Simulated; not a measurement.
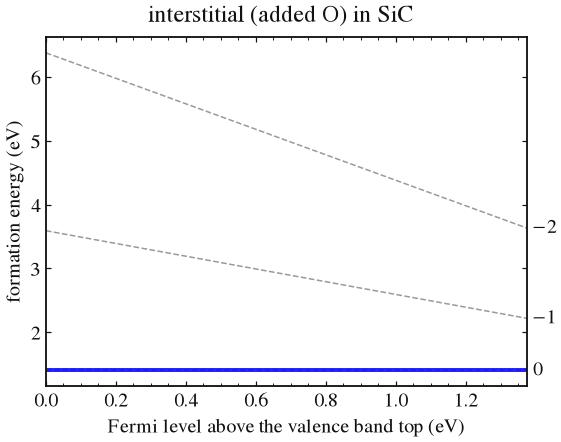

Calculation: charge states of a point defect in a periodic supercell, each relaxed, energies over the elements' standard states with the Fermi level at the host's valence band top, point-charge and potential alignment terms added, no band filling term, levels over that top; plane waves with PAW datasets; energies extrapolated to zero smearing. Level: PBE, allowed.

| setting | value |
| --- | --- |
| host atoms in supercell | 32 |
| wave cutoff | 420 eV |
| k mesh | 2×2×2 |
| occupations | Gaussian |
| smearing width | 0.01 eV |
| k shift | (0.5, 0.5, 0.5) (mesh steps) |
| start displacement | 0.06 Å |
| defect kind | interstitial |
| added element | O |
| defect place | (0.75, 0.75, 0.75) (fraction of the host cell vector) |
| host gap | 1.373 eV |
| static dielectric xx yy zz | (10.39, 10.39, 10.39) |

Starting cell:
```yaml
crystal:
  lattice:
    - [0.00000, 2.18990, 2.18990]
    - [2.18990, 0.00000, 2.18990]
    - [2.18990, 2.18990, 0.00000]
  atoms:
    - { symbol: Si, position: [0.25000, 0.25000, 0.25000] }
    - { symbol: C, position: [0.00000, 0.00000, 0.00000] }
```

Caption: Formation energy of each charge state against the Fermi level for interstitial (added O) in SiC. The thick line follows the lowest charge state; the axis spans the host's computed gap.

Of the charges run, 0 is the lowest at every Fermi level in the gap, so no transition level between them lies inside it. Of the charges run, the lowest is 0 at the valence band top, 0 at mid-gap and 0 at the conduction band bottom, 1.37 eV higher. With the Fermi level at mid-gap the formation energy is 1.4 eV against the elements' standard states.

Note: a crossing between the sampled k points may be missed; bands overlap; charged cell in a neutralising background; coarse k mesh; fractional moment from partly filled bands; random start near the defect, other minima possible; small supercell; starting moments lost.

Wall-clock times: PBE single point (32 atoms), 2.5 s on 4 threads of Arm Neoverse V1; PBE relaxation (3 runs, 33 atoms), 45 to 67 s each on 4 threads of AMD EPYC 7B13 (Zen 3). Launch command of the longest: `dft run input.yaml --threads 4 --pin off --max-ram 10240MiB --backend cpu --events-out ev --progress --plain --runs-dir out`. Each time covers all that its run computed. The machines were shared, so the times are rough. The program was a development build.
